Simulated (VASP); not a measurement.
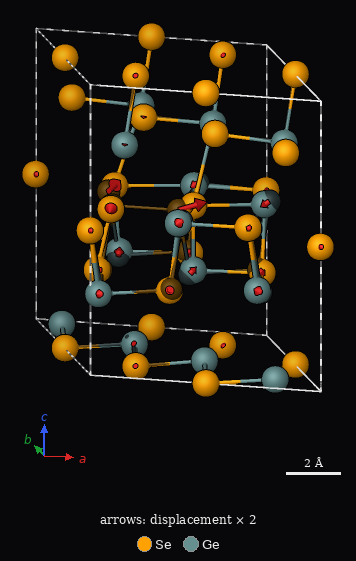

A relaxation of a defect cell of composition Ge$_{15}$Se$_{17}$. The starting structure is drawn faded, the final one solid; red arrows show the displacements, 2 times their true length.

The picture is a ball-and-stick view of the cell of the calculation (origin shifted), seen slightly off an axis.

The run lets the atoms move in a fixed cell.

Theory: Kohn-Sham DFT of a periodic cell, PBE, VASP PAW PBE potentials, recommended (VASP).

The input:
```
SYSTEM = Ge15Se17
PREC = Normal
ENCUT = 450
EDIFF = 1E-6
ISMEAR = 0
SIGMA = 0.01
LREAL = Auto
LASPH = .TRUE.
NELM = 150
ALGO = Normal
ISIF = 2
LWAVE = .FALSE.
LCHARG = .FALSE.
ISPIN = 2
MAGMOM = 0.25 0 0 0 0 0 0 0 0.25 0 0 0 0 0.25 0.25 0 0 0 0 0 0 0 0 0 0 0 0 0 0 0 0 0
LORBIT = 11
GGA = PE
IBRION = 2
NSW = 70
EDIFFG = -0.025
AMIX = 0.2
BMIX = 1E-4
AMIX_MAG = 0.8
BMIX_MAG = 1E-4
ICORELEVEL = 1
NELECT = 313.0
ISYM = 0
LUSENCCL = .FALSE.
```

Run as
```bash
cat potpaw_PBE.64/Se/POTCAR potpaw_PBE.64/Ge_d/POTCAR > POTCAR
mpirun -np 1 vasp_std > vasp.out
```

### Describe the change and its energy.

After 21 geometry steps the energy has fallen by 1.230 eV per cell of the calculation. Largest force component: 1.3 eV/Å at the start, 0.015 eV/Å at the end. The largest move is that of a Se atom, 0.60 Å roughly along [2 1 0]. Largest moves by element: Se 0.60 Å, Ge 0.21 Å. The cell doesn't change. Among the contacts that change: Ge–Se 3.433 → 2.677 Å, Se–Se 2.593 → 3.337 Å, Ge–Se 3.353 → 2.682 Å, Se–Se 2.504 → 3.096 Å. New near contacts form, among them: Ge–Se (3.35 → 2.68 Å), Ge–Se (3.43 → 2.68 Å). Bond angles that change, for instance: Ge–Se–Ge 102.9° → 90.2°, Ge–Se–Ge 102.9° → 90.6°, Ge–Se–Ge 102.9° → 92.6°.

Run time: the PBE relaxation behind this (32 atoms in its input) took 97 min of wall time on one NVIDIA H100 GPU, with one MPI rank of AMD EPYC 7R13 (Zen 3). The host and GPU were shared with other jobs.
